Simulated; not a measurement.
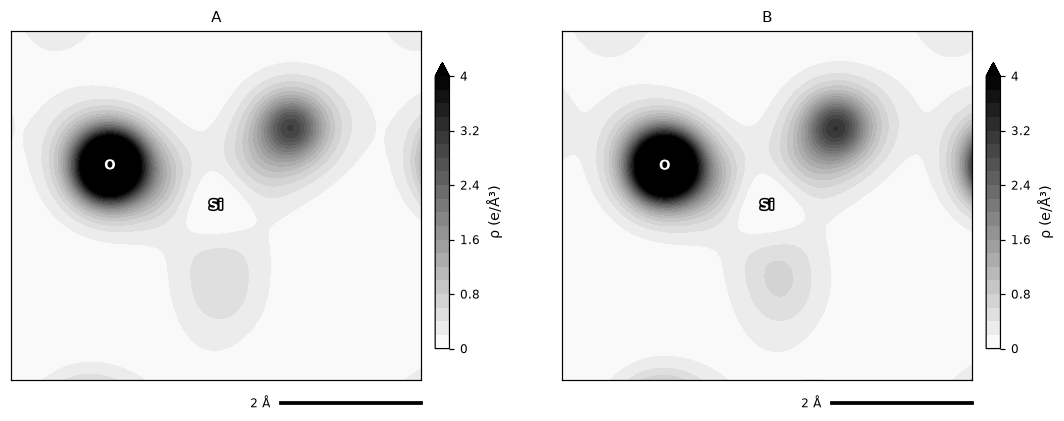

SiO2. The valence pseudo-density of two cells that differ in size and shape, on the (101̄) plane of each (indices in the axes of the calculation cell), at one length scale and on one colour scale; one has 13.5 and the other 14.9 Å³ an atom.

Space group I-42d.

All numbers below come from DFT r2SCAN, scalar-relativistic, plane waves, PAW.

In a PAW calculation such maps are meaningful between the atoms, not at the nuclei.

Which is the denser cell? Describe the effect of the change.

Panel B is the smaller cell, by 10 % in volume. From the larger cell to the smaller, the shortest Si–O contact goes from 1.61 to 1.56 Å, and the density at its midpoint from 1.3 to 1.4 e/Å³; the pressure goes from −0.1 to 21 GPa; the Kohn–Sham gap goes from 6.4 eV to 7.0 eV.

Cost: of two timed runs behind this (r2SCAN single point; inputs of 6 atoms), the shorter took 7.6 s of wall time and the longer 8.4 s, on 2 threads of AMD EPYC 7R43 (Zen 3). The hosts were shared, so the times are rough. The program was a development build.
